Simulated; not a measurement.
## Two runs on GeSb4Te4

System: GeSb4Te4 (9 atoms in the cell).
Method of the first run: DFT r2SCAN, scalar-relativistic, plane waves, PAW, no spin polarisation.

The structure derives from a Materials Project entry. Text and figures count atoms from 1; the logs count them from 0 in places.

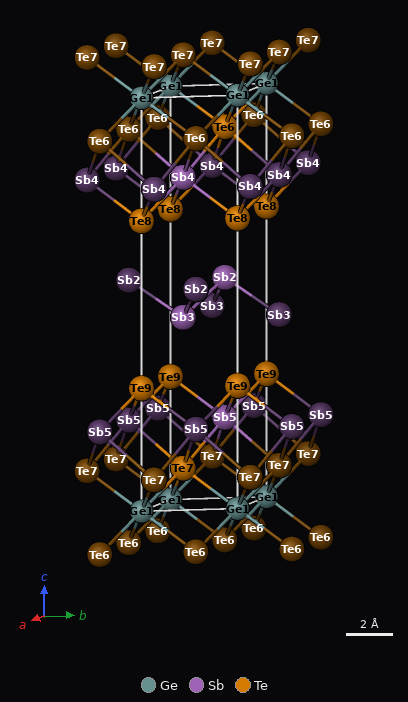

Fig. 1: The structure as given in the input (ball-and-stick view of the cell of the calculation, seen slightly off an axis; neighbours outside the cell are drawn fainter; atoms are numbered from 1 in the order of the input). Near neighbours in the crystal (not all of them lie inside the picture): Ge has 6 Te at 2.99 Å; Sb has 3 Sb at 2.91 Å; Sb has 6 Te at 3.00 to 3.19 Å; Te has 3 Ge at 2.99 Å and 3 Sb at 3.19 Å; Te has 3 Sb at 3.00 Å.

Input file, the first run:
```yaml
crystal:
  lattice:
    - [4.2853650613, 0.0, 0.0]
    - [-2.1426825307, 3.7112350076, 0.0]
    - [0.0, 0.0, 18.1183529126]
  atoms:
    - { symbol: Ge, position: [0.0, 0.0, 0.0] }
    - { symbol: Sb, position: [0.3333333333, 0.6666666667, 0.5425046155] }
    - { symbol: Sb, position: [0.6666666667, 0.3333333333, 0.4574953845] }
    - { symbol: Sb, position: [0.6666666667, 0.3333333333, 0.7962608998] }
    - { symbol: Sb, position: [0.3333333333, 0.6666666667, 0.2037391002] }
    - { symbol: Te, position: [0.3333333333, 0.6666666667, 0.9071957889] }
    - { symbol: Te, position: [0.6666666667, 0.3333333333, 0.0928042111] }
    - { symbol: Te, position: [0.0, 0.0, 0.7024724978] }
    - { symbol: Te, position: [0.0, 0.0, 0.2975275022] }
basis:
  ecutwfc: 500
kpoints:
  mp_grid: { grid: [12, 12, 2] }
hamiltonian:
  xc: r2scan
scf:
  occupations: { method: gaussian, width: 0.1 }
output:
  forces: true
  stress: true
  eigenvalues: true
```

Launched with:
```bash
dft run input.yaml --threads 2 --pin off --max-ram 5120MiB --backend cpu --events-out ev --progress --plain --runs-dir out
```

Hardware: 2 threads of Intel Xeon @ 2.50GHz (Skylake/Cascade Lake), 12 GiB of memory available, shared host.

Output, shortened to warnings, some set-up lines, iterations and results (the first run):
```
Basis set: ecut = 500 eV, 7321 PW (Γ), exchange–correlation on 128×128×540 points (64 copies of the dense FFT grid, shifted against one another)
Symmetry: 12 space group operations
k-points: 38 of 288
Initial density: superposition of atomic densities (neutral atoms: chi_scale 0, normalization atom), corrected by the library's trained network
[...]
SCF iter   1: F=—  HF=-58279.266107 eV  |F-HF|=—  |Δ(HF+E_count)|=         —  Δρ=4.22e-3  dr2=6.48e-2  dr2_τ=6.43e-3  ethr=1.77e-3  ⟨swp⟩=8.2  Hψ=12920  notcnv=0  defer=6
SCF iter   2: F=—  HF=-58279.369596 eV  |F-HF|=—  |Δ(HF+E_count)|=   1.03e-1  Δρ=3.94e-3  dr2=5.78e-1  dr2_τ=1.06e-3  ethr=4.69e-5  ⟨swp⟩=2.9  Hψ=6709  notcnv=0  defer=257
SCF iter   3: F=—  HF=-58279.330610 eV  |F-HF|=—  |Δ(HF+E_count)|=   3.90e-2  Δρ=2.42e-3  dr2=4.39e-1  dr2_τ=3.67e-4  ethr=4.69e-5  ⟨swp⟩=3.0  Hψ=5969  notcnv=0  defer=257
SCF iter   4: F=—  HF=-58279.304783 eV  |F-HF|=—  |Δ(HF+E_count)|=   2.58e-2  Δρ=9.15e-4  dr2=2.34e-2  dr2_τ=4.44e-5  ethr=4.69e-5  ⟨swp⟩=1.1  Hψ=3656  notcnv=0  defer=188
SCF iter   5: F=—  HF=-58279.302279 eV  |F-HF|=—  |Δ(HF+E_count)|=   2.50e-3  Δρ=2.32e-4  dr2=2.13e-3  dr2_τ=8.74e-6  ethr=1.69e-5  ⟨swp⟩=2.0  Hψ=3294  notcnv=0  defer=112
SCF iter   6: F=—  HF=-58279.302199 eV  |F-HF|=—  |Δ(HF+E_count)|=   7.95e-5  Δρ=6.20e-5  dr2=3.30e-5  dr2_τ=3.72e-7  ethr=1.54e-6  ⟨swp⟩=1.4  Hψ=2980  notcnv=0  defer=112
SCF iter   7: F=—  HF=-58279.302266 eV  |F-HF|=—  |Δ(HF+E_count)|=   6.73e-5  Δρ=2.17e-5  dr2=1.94e-6  dr2_τ=2.11e-8  ethr=2.39e-8  ⟨swp⟩=4.0  Hψ=6064  notcnv=0  defer=234
SCF iter   8: F=—  HF=-58279.302267 eV  |F-HF|=—  |Δ(HF+E_count)|=   3.00e-7  Δρ=7.93e-6  dr2=2.47e-7  dr2_τ=6.44e-9  ethr=1.41e-9  ⟨swp⟩=2.0  Hψ=5127  notcnv=0  defer=231
SCF iter   9: F=-58279.302267 eV  HF=-58279.302267 eV  |F-HF|=2.17e-9  |Δ(HF+E_count)|=   3.99e-8  Δρ=2.60e-6  dr2=2.03e-8  dr2_τ=6.34e-10  ethr=7.25e-11  ⟨swp⟩=13.3  …
SCF 1 converged in 9 iterations: F = -58279.302267 eV  dr2 = 2.03e-8
SCF converged after 9 iterations
Free energy (F): -58279.302267 eV
Harris-Foulkes:  -58279.302267 eV  (|F-HF|=2.17e-9)
Internal energy: -58279.300568 eV  (E = F + TS)
E sigma→0 (E₀):  -58279.301417 eV
Entropy (-TS):   -0.001699 eV (-0.189 meV/atom)
Fermi energy:    9.125732 eV
--- Per-component energies (eV) ---
  E_band       = -2040.789873
  E_kinetic    = 1649.832628
  E_local      = -15280.051961  (includes V_loc(G=0)·N_el)
  E_nonlocal   = 622.481796
  E_hartree    = 7865.488118
  E_xc         = -1036.247846
  E_vxc        = -921.732952  (∫ρ·V_xc dr)
  E_paw        = -39178.291647  (= ΣΔE_a)
  E_vpaw       = -3901.180690  (= ΣTr[D̂ρ^β])
  E_aug_tail   = -0.000135  (compensation charges beyond the density's cutoff)
  E_vtau       = 58.880282  (kinetic-family band-sum trace: ∫τ·v_τ [+ j·A + Jᵃ·Aᵃ] dr)
  E_ewald      = -12924.589324
  E_core_change = 2.077804  (= ΣΔE_core)
  E_smearing   = -0.001699  (= −TS)
  E_closure    = 0.000000  (closes the sum)
  Σ components = -58279.302267   (vs F -58279.302267, Δ=0.00e0)
--- Forces (eV/Å), atoms counted from 1 ---
  atom   1  Ge    -0.00000000     0.00000000     0.00000000
  atom   2  Sb    -0.00000000     0.00000000     0.00002678
  atom   3  Sb     0.00000000    -0.00000000    -0.00002678
  atom   4  Sb    -0.00000000    -0.00000000    -0.00013779
  atom   5  Sb     0.00000000     0.00000000     0.00013779
  atom   6  Te    -0.00000000     0.00000000     0.00009424
  atom   7  Te     0.00000000    -0.00000000    -0.00009424
  atom   8  Te    -0.00000000     0.00000000     0.00011878
  atom   9  Te     0.00000000    -0.00000000    -0.00011878
  max |Σ_I F_I| component: 1.79e-17 eV/Å
--- Stress (GPa, compression-positive) ---
       -0.000304      -0.000000       0.000000
       -0.000000      -0.000304      -0.000000
        0.000000      -0.000000       0.008201
  P = ⅓ Tr σ = 0.0025 GPa (0.025 kbar)
```

For the second run the input was changed thus:
```diff
-    - [-2.1426825307, 3.7112350076, 0.0]
+    - [-2.1426825306, 3.7112350076, 0.0]
-  mp_grid: { grid: [12, 12, 2] }
+  mp_grid: { grid: [18, 18, 3] }
+  dispersion: d3bj
```

Predict how the results change.

The total energies belong to different models, so their difference says nothing on which is more stable or more accurate. The pressure goes from 0.00 to −0.98 GPa. The SCF takes 10 iterations against 9. The irreducible k-points go from 38 to 101. On the same kind of shared host the second run took about 2.3 times as long.

Output, shortened to warnings, some set-up lines, iterations and results (the second run):
```
Warning: the engine holds no damping parameters fitted to this dispersion correction and functional, so the run takes those fitted to r2scan beside the three-body term, which d3bj leaves out (hamiltonian.dispersion, under Limitations)
Basis set: ecut = 500 eV, 7321 PW (Γ), exchange–correlation on 128×128×540 points (64 copies of the dense FFT grid, shifted against one another)
Symmetry: 12 space group operations
k-points: 101 of 972
Initial density: superposition of atomic densities (neutral atoms: chi_scale 0, normalization atom), corrected by the library's trained network
[...]
SCF iter   1: F=—  HF=-58281.039885 eV  |F-HF|=—  |Δ(HF+E_count)|=         —  Δρ=4.21e-3  dr2=6.54e-2  dr2_τ=6.41e-3  ethr=1.77e-3  ⟨swp⟩=8.4  Hψ=34512  notcnv=0  defer=12
SCF iter   2: F=—  HF=-58281.174315 eV  |F-HF|=—  |Δ(HF+E_count)|=   1.34e-1  Δρ=4.60e-3  dr2=1.03e0  dr2_τ=1.32e-3  ethr=4.74e-5  ⟨swp⟩=3.0  Hψ=18083  notcnv=0  defer=644
SCF iter   3: F=—  HF=-58281.145188 eV  |F-HF|=—  |Δ(HF+E_count)|=   2.91e-2  Δρ=3.69e-3  dr2=1.14e0  dr2_τ=7.92e-4  ethr=4.74e-5  ⟨swp⟩=3.3  Hψ=17929  notcnv=0  defer=666
SCF iter   4: F=—  HF=-58281.108705 eV  |F-HF|=—  |Δ(HF+E_count)|=   3.65e-2  Δρ=2.69e-3  dr2=5.39e-1  dr2_τ=5.45e-5  ethr=4.74e-5  ⟨swp⟩=1.2  Hψ=9545  notcnv=0  defer=658
SCF iter   5: F=—  HF=-58281.077684 eV  |F-HF|=—  |Δ(HF+E_count)|=   3.10e-2  Δρ=5.93e-4  dr2=3.09e-2  dr2_τ=1.50e-5  ethr=4.74e-5  ⟨swp⟩=2.0  Hψ=10914  notcnv=0  defer=658
SCF iter   6: F=—  HF=-58281.075935 eV  |F-HF|=—  |Δ(HF+E_count)|=   1.75e-3  Δρ=1.22e-4  dr2=4.47e-4  dr2_τ=6.65e-7  ethr=2.24e-5  ⟨swp⟩=1.3  Hψ=8098  notcnv=0  defer=644
SCF iter   7: F=—  HF=-58281.075924 eV  |F-HF|=—  |Δ(HF+E_count)|=   1.06e-5  Δρ=4.36e-5  dr2=1.34e-5  dr2_τ=1.63e-7  ethr=3.24e-7  ⟨swp⟩=1.9  Hψ=9241  notcnv=0  defer=629
SCF iter   8: F=—  HF=-58281.075987 eV  |F-HF|=—  |Δ(HF+E_count)|=   6.24e-5  Δρ=1.78e-5  dr2=6.98e-7  dr2_τ=2.04e-8  ethr=9.70e-9  ⟨swp⟩=2.0  Hψ=10417  notcnv=0  defer=615
SCF iter   9: F=—  HF=-58281.075987 eV  |F-HF|=—  |Δ(HF+E_count)|=   7.15e-7  Δρ=5.90e-6  dr2=2.64e-7  dr2_τ=3.17e-9  ethr=5.05e-10  ⟨swp⟩=2.0  Hψ=13700  notcnv=0  defer=615
SCF iter  10: F=-58281.075987 eV  HF=-58281.075987 eV  |F-HF|=2.20e-9  |Δ(HF+E_count)|=   2.65e-9  Δρ=1.77e-6  dr2=8.16e-9  dr2_τ=2.54e-10  ethr=7.25e-11  ⟨swp⟩=9.7  Hψ=40906 …
SCF 1 converged in 10 iterations: F = -58281.075987 eV  dr2 = 8.16e-9
SCF converged after 10 iterations
Free energy (F): -58281.075987 eV
Harris-Foulkes:  -58281.075987 eV  (|F-HF|=2.20e-9)
Internal energy: -58281.074828 eV  (E = F + TS)
E sigma→0 (E₀):  -58281.075408 eV
Entropy (-TS):   -0.001160 eV (-0.129 meV/atom)
Fermi energy:    9.102862 eV
--- Per-component energies (eV) ---
  E_band       = -2040.793647
  E_kinetic    = 1649.812647
  E_local      = -15280.046613  (includes V_loc(G=0)·N_el)
  E_nonlocal   = 622.487657
  E_hartree    = 7865.495979
  E_xc         = -1036.237798
  E_vxc        = -921.721556  (∫ρ·V_xc dr)
  E_paw        = -39178.304064  (= ΣΔE_a)
  E_vpaw       = -3901.201019  (= ΣTr[D̂ρ^β])
  E_aug_tail   = -0.000135  (compensation charges beyond the density's cutoff)
  E_vtau       = 58.880774  (kinetic-family band-sum trace: ∫τ·v_τ [+ j·A + Jᵃ·Aᵃ] dr)
  E_ewald      = -12924.589324
  E_disp       = -1.770981  (pairwise vdW)
  E_core_change = 2.077804  (= ΣΔE_core)
  E_smearing   = -0.001160  (= −TS)
  E_closure    = -0.000000  (closes the sum)
  Σ components = -58281.075987   (vs F -58281.075987, Δ=0.00e0)
--- Forces (eV/Å), atoms counted from 1 ---
  atom   1  Ge    -0.00000000     0.00000000     0.00000000
  atom   2  Sb    -0.00000000     0.00000000    -0.00238340
  atom   3  Sb     0.00000000     0.00000000     0.00238340
  atom   4  Sb    -0.00000000     0.00000000     0.00764025
  atom   5  Sb     0.00000000    -0.00000000    -0.00764025
  atom   6  Te    -0.00000000    -0.00000000    -0.00833000
  atom   7  Te     0.00000000    -0.00000000     0.00833000
  atom   8  Te    -0.00000000     0.00000000     0.00417554
  atom   9  Te     0.00000000    -0.00000000    -0.00417554
  max |Σ_I F_I| component: 1.73e-18 eV/Å
--- Stress (GPa, compression-positive) ---
       -0.964409       0.000000      -0.000000
        0.000000      -0.964409       0.000000
       -0.000000       0.000000      -1.001249
  P = ⅓ Tr σ = -0.9767 GPa (-9.767 kbar)
```

The two runs side by side:

```csv
quantity,the first run,the second run
outcome,converged,converged
free energy per atom (eV),−6475.4780,−6475.6751
gap on the mesh (eV),0.00,0.00
pressure (GPa),0.00,−0.98
largest force (eV/Å),0.000,0.008
SCF iterations,9,10
irreducible k-points,38,101
plane waves at Γ,7321,7321
wall time (shared host),87 s,3.3 min
```

For the second run: Warnings: the dispersion correction has no parameters fitted for this combination and takes those fitted for r2SCAN with other terms.
